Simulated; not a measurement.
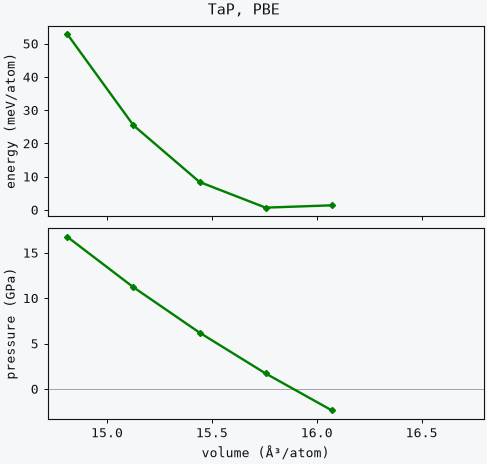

The picture above shows the energy and pressure against volume for TaP, space group I4_1md (No. 109).

Cell as given: a = 6.167 Å, b = 6.167 Å, c = 6.167 Å, α = 148.72°, β = 148.72°, γ = 44.83°; 4 atoms.

How it was computed, with an electronic-structure code: plane-wave DFT, no spin polarisation; energies at scaled volumes of the given cell, shape and fractions fixed, counted from the fit's minimum, third-order Birch-Murnaghan fit. Level: PBE.

k mesh 11×11×11; occupations Fermi–Dirac; smearing width 0.05 eV; potentials built-in PAW; wave cutoff 420 eV; density cutoff 1680 eV.

The points at volume 16.39 Å³/atom and 16.70 Å³/atom are left out of the plot. What values does the calculation give there?

```
volume (Å³/atom)  energy (meV/atom)  pressure (GPa)
           16.39               9.65           -6.00
           16.70              24.74           -9.29
```

Limits of the calculation: the atomic fractions, and in a volume scan the shape, are frozen while scaling, which makes layered, chain and framework solids too stiff.

Cost: a run of the PBE equation of state behind this (4 atoms in its input) took 75 s (wall time) on one thread of Intel Xeon at 2.3 GHz. The host was shared, and the program was a development build.
